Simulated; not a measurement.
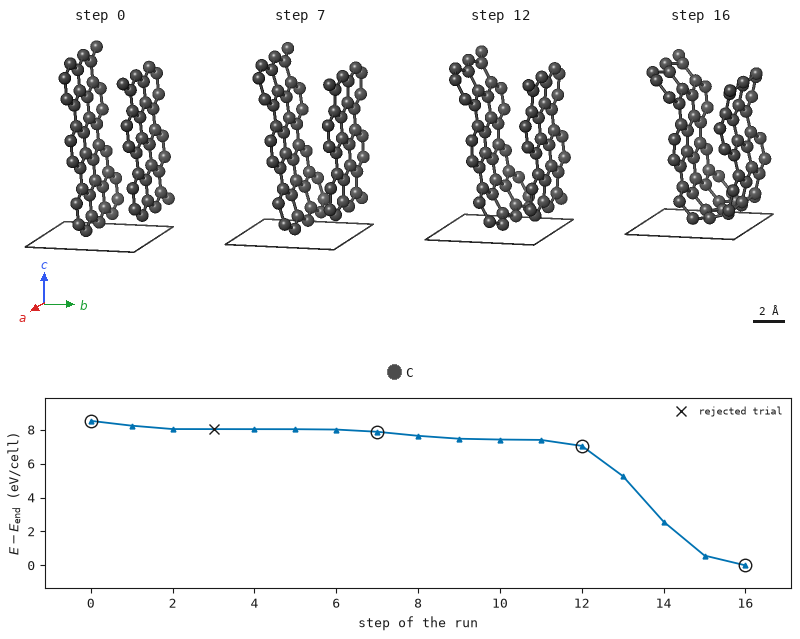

Frames of a relaxation of a slab of composition C (cut from the R-3m phase), marked on the history of the run. A ball-and-stick model of the 3 × 1 repeat of the cell, outlined in the plane, without the vacuum (origin shifted), seen slightly off an axis.

Case: (0 2 1) slab, atoms relaxed. The slab is the (0 2 1) face of C.

Theory: DFT PBEsol, scalar-relativistic, plane waves, PAW. Set-up: plane-wave cutoff 420 eV; k-point mesh 14 × 5 × 1; occupations gaussian; smearing width 0.05 eV; no spin polarisation; dipole correction; atoms relaxed in a fixed cell; force threshold 0.02 eV/Å; at most 60 steps.

What happens along the run?

Answer. The run was cut off at its time limit before it had confirmed the relaxation, so the last structure need not be the relaxed one. The energy falls by 8.525 eV per cell of the calculation in 15 accepted moves (16 points after the start). Largest force component: 3 eV/Å at the start, 2.5 eV/Å at the end. The line search rejected the trial step at point 3 of the run, counted from 0. The largest moves relative to the layer's centre, 1.78 Å, are those of C atoms. The cell stays as it was. Near-neighbour distances that change, for instance: C–C 3.868 → 1.375 Å, C–C 1.420 → 1.441 Å, C–C 1.420 → 1.415 Å. New bonds form, among them: C–C (3.87 → 1.38 Å), C–C (3.87 → 1.39 Å). Bond angles that change, for instance: C–C–C 120.0° → 114.7°, C–C–C 120.0° → 116.5°, C–C–C 120.0° → 117.3°. From step 0 to 7: C atoms move most (0.64 Å), energy −0.643 eV per cell of the calculation. From step 7 to 12: a C atom moves most (0.62 Å), energy −0.832 eV per cell of the calculation. From step 12 to 16: a C atom moves most (0.66 Å), energy −7.049 eV per cell of the calculation.

```tsv
step	E − E(0), meV/atom	largest force component, eV/Å	note
0	0.00	2.9503	
1	-12.91	1.8432	
2	-21.98	0.1434	
3	-21.80	0.2466	rejected
4	-22.23	0.0281	
5	-22.35	0.1244	
6	-23.28	0.3450	
7	-29.23	0.7237	
8	-40.09	0.7102	
9	-47.87	0.7126	
10	-50.09	0.3182	
11	-51.06	0.3233	
12	-67.06	1.8465	
13	-147.73	2.7896	
14	-270.36	3.2534	
15	-361.25	2.0730	
16	-387.49	2.4672
```

Cost: the PBEsol relaxation behind this (22 atoms in its input) was stopped at its time limit after 26 min of wall time on 2 threads of Arm Neoverse V2, with a peak memory of 1.2 GiB. The command was `dft run input.yaml --threads 2 --pin off --max-ram 5120MiB --backend cpu --events-out ev --progress --plain --runs-dir out`. The host was shared, so the time is rough. The program was a development build.
